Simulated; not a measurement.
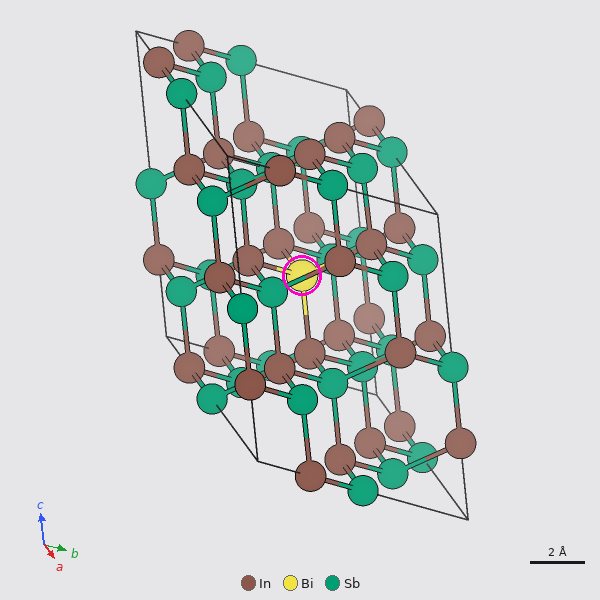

The image is a ball-and-stick drawing of a crystal, viewed from a general direction. The supercell is drawn as a box. The host is InSb, in a cell of 32 sites, and the cell is neutral. A ring marks the defect's site.

Question: Spot the defect.

Answer: Bismuth on an antimony site (a substitutional impurity). It is bonded to four In in a tetrahedral arrangement at about 2.9 Å.

The atoms were relaxed in the host's cell with the program, DFT PBE, scalar-relativistic, plane waves, PAW.

Timing: the PBE relaxation behind this took 3.5 min (wall time) on 4 threads of Intel Xeon Platinum 8259CL (Skylake/Cascade Lake). Shared machine; development build.
